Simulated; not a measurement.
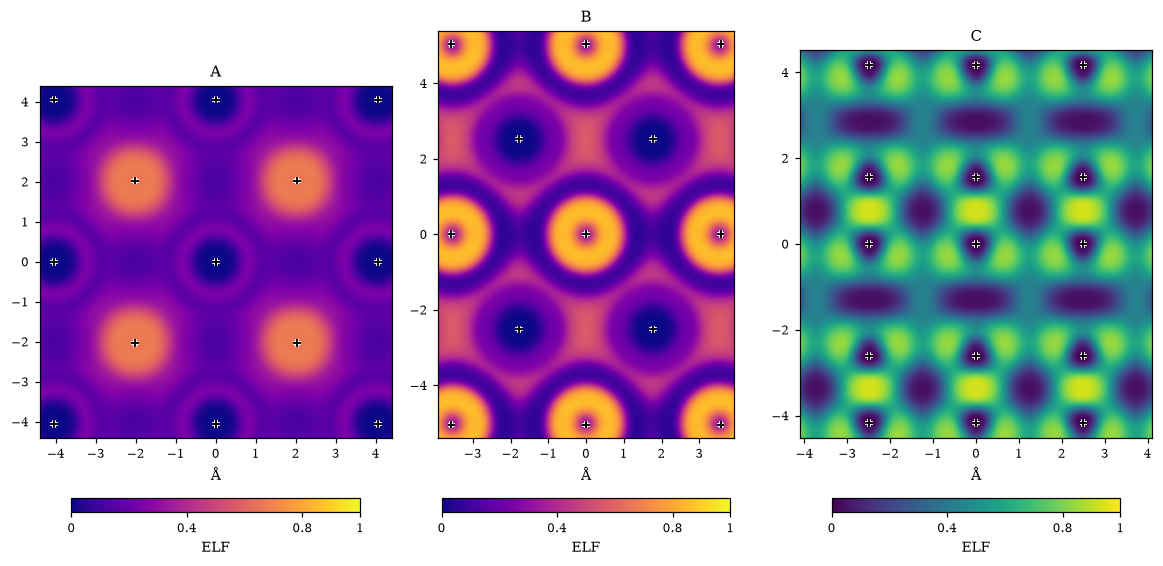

The electron localisation function of 3 systems, each on a plane through atoms (crosses mark nuclei in the plane).

Method: DFT r2SCAN, scalar-relativistic, plane waves, PAW.

System 1: C, the (010) plane of the conventional cell. Space group P6₃/mmc.

```cif
data_structure
_symmetry_space_group_name_H-M 'P 1'
_symmetry_Int_Tables_number 1
_cell_length_a 2.5032
_cell_length_b 2.5032
_cell_length_c 4.1689
_cell_angle_alpha 90.000
_cell_angle_beta 90.000
_cell_angle_gamma 120.000
_cell_volume 22.62
loop_
_atom_site_label
_atom_site_type_symbol
_atom_site_fract_x
_atom_site_fract_y
_atom_site_fract_z
_atom_site_occupancy
C1 C 0.33333 0.66667 0.06273 1
C2 C 0.66667 0.33333 0.56273 1
C3 C 0.33333 0.66667 0.43727 1
C4 C 0.66667 0.33333 0.93727 1
```

System 2: InPt$_{3}$, the (001) plane of the conventional cell. Space group Pm-3m; changed on purpose from its base cell (volume × 1.03); computed pressure about −6 GPa in this cell; computed without spin polarisation.

```yaml
crystal:
  lattice:
    - [4.05399, 0.00000, 0.00000]
    - [0.00000, 4.05399, 0.00000]
    - [0.00000, 0.00000, 4.05399]
  atoms:
    - { symbol: In, position: [0.00000, 0.00000, 0.00000] }
    - { symbol: Pt, position: [0.50000, 0.50000, 0.00000] }
    - { symbol: Pt, position: [0.00000, 0.50000, 0.50000] }
    - { symbol: Pt, position: [0.50000, 0.00000, 0.50000] }
```

System 3: YZn, the (101) plane of the conventional cell. Space group Pm-3m; computed without spin polarisation.

Question: Which map belongs to which system?

Answer: Panel A is system 2, InPt$_{3}$: the plane holds In and Pt. In–Pt (2.87 Å): the ELF is about 0.25 at the midpoint (no shared electron pair shows on this line). Panel B is system 3, YZn: the plane holds Y and Zn. Y–Zn (3.09 Å): the ELF is about 0.20 at the midpoint (no localised pair shows between them). Panel C is system 1, C: the plane holds C. C–C (1.56 Å): the ELF peaks at about 0.95 between the atoms (a shared electron pair).

Wall time of the runs: r2SCAN cell relaxation (4 atoms), 11 s on one thread of Intel Xeon 6975P-C (Granite Rapids); r2SCAN single point (2 runs, 2 to 4 atoms), 14 to 31 s each on 1 to 2 threads (processor not recorded). Launch command of the longest: `dft run input.yaml --threads 1 --pin off --max-ram 2560MiB --backend cpu --events-out ev --progress --plain --runs-dir out`. The times give a sense of scale, and aren't a controlled comparison. Some hosts were shared, and the program was a development build.
